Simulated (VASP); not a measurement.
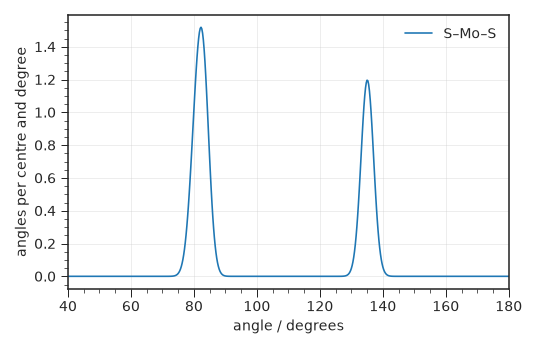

Bond-angle distributions computed from the structure of MoS2; each angle is a Gaussian of σ = 2.0°. Bonds counted: Mo–S up to 3.08 Å. Basis of the simulation: a cell listed in the Materials Project, as set up for an electronic-structure calculation.

### Give the groups of angles for each curve.

S–Mo–S: 80–83° (9 per centre); 135° (6 per centre)

### What coordination geometry do the angles point to, counting the bonds named above alone?

Mo has 6 S neighbours in a trigonal prismatic arrangement.

The structure has space group P-6m2 (No. 187); other forms of this composition would give other results.

Run time: the PBE single point behind this (9 atoms in its input) took 2.5 min of wall time on one MPI rank of Intel Xeon 6975P-C (Granite Rapids). Launch command: `mpirun -np 1 vasp_std > vasp.out`. The host was shared with other jobs.
